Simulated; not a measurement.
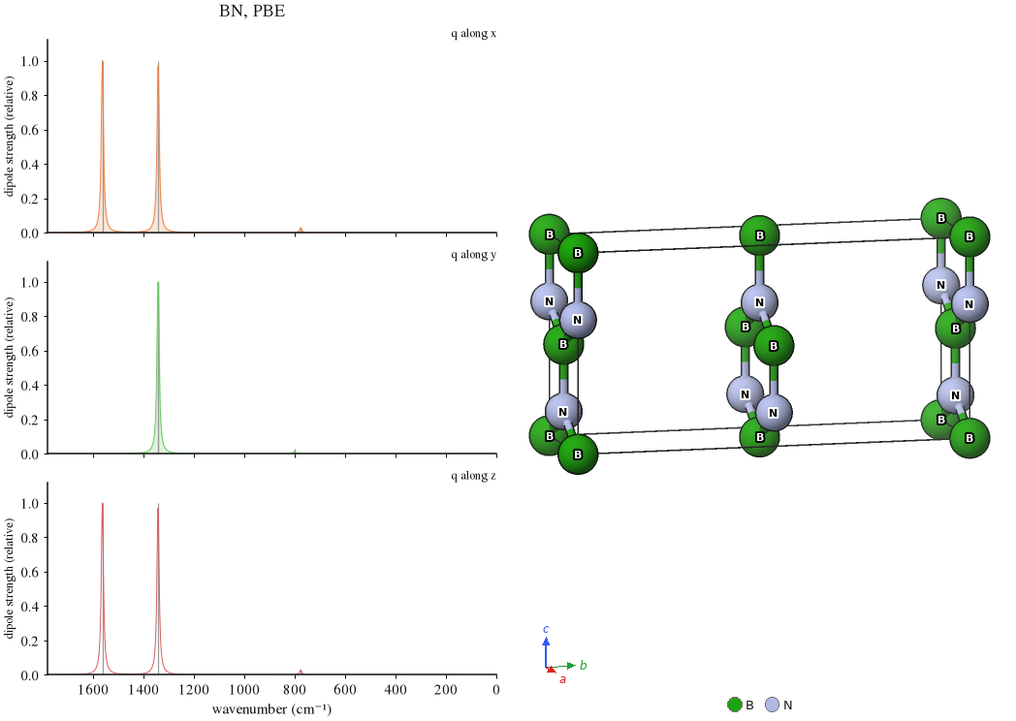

**Figure.** Polar optical modes, transverse and longitudinal, for each direction of approach to the zone centre for BN, space group Fmm2 (No. 42). Lines are broadened by Lorentzians of 10 cm⁻¹ full width; each panel is scaled to its strongest line. The conventional cell is drawn beside the plot.

Along x the polar lines lie at 776.3, 1342.3, 1563.6 cm⁻¹; along y the polar lines lie at 800.8, 1342.3, 1342.4 cm⁻¹; along z the polar lines lie at 776.3, 1342.4, 1563.5 cm⁻¹ (lines above 2 % of the strongest).

Calculation: optical phonons of an insulator on the approach to the zone centre along x, y and z with the field of polar modes, imaginary frequencies are negative; plane waves with PAW datasets. Level: PBE, no spin polarisation.

- wave cutoff: 420 eV
- k mesh: 10×10×10
- occupations: fixed
- pressure: 0 GPa

Structure:
```cif
data_structure
_symmetry_space_group_name_H-M 'P 1'
_symmetry_Int_Tables_number 1
_cell_length_a 4.8223
_cell_length_b 2.5121
_cell_length_c 4.4833
_cell_angle_alpha 81.947
_cell_angle_beta 31.050
_cell_angle_gamma 67.003
_cell_volume 23.52
loop_
_atom_site_label
_atom_site_type_symbol
_atom_site_fract_x
_atom_site_fract_y
_atom_site_fract_z
_atom_site_occupancy
B1 B 0.00002 0.00002 0.99998 1
N1 N 0.66668 0.66668 0.33332 1
```

Keep in mind: symmetry narrowed by fft grid.

Cost: the PBE phonon run behind this took 1.8 min on one thread of Arm Neoverse V2, with a peak memory of 0.82 GiB. Command: `dft run input.yaml --threads 1 --pin off --max-ram 2560MiB --backend cpu --events-out ev --progress --plain --runs-dir out`. The host was shared with other jobs. The program was a development build.
